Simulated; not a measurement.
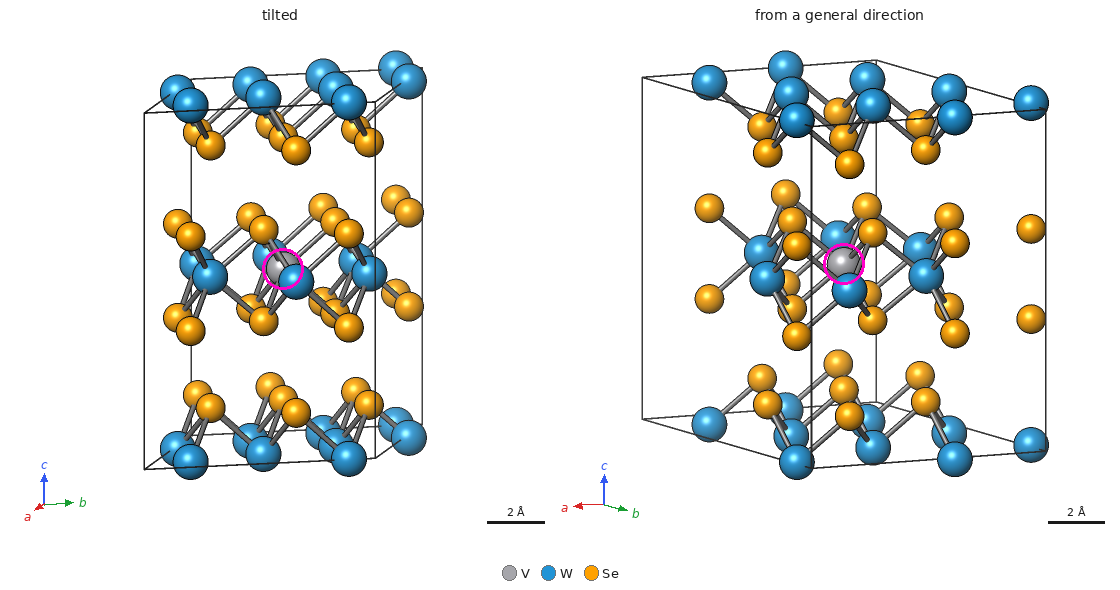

The crystal in a ball-and-stick representation, seen slightly off an axis and from a general direction. The supercell is outlined; an atom on or near a face, edge or corner is repeated at each equivalent position. The host is WSe$_{2}$, in a cell of 42 sites, and the cell carries a charge of -1. A ring marks the defect's site.

Q: What kind of defect was put in?

A: Vanadium on a tungsten site (a substitutional impurity). It is bonded to six Se in a trigonal prismatic arrangement at about 2.5 Å. Some metal-metal contacts may not be counted.

The structure comes from a structure listed in the Materials Project, repeated into a supercell with a point defect put in. Earlier steps of the study, as a rule a relaxation of our own, may have changed the cell and positions, so they can lie some per cent off the listed ones. It was set up as input for a calculation with the program.
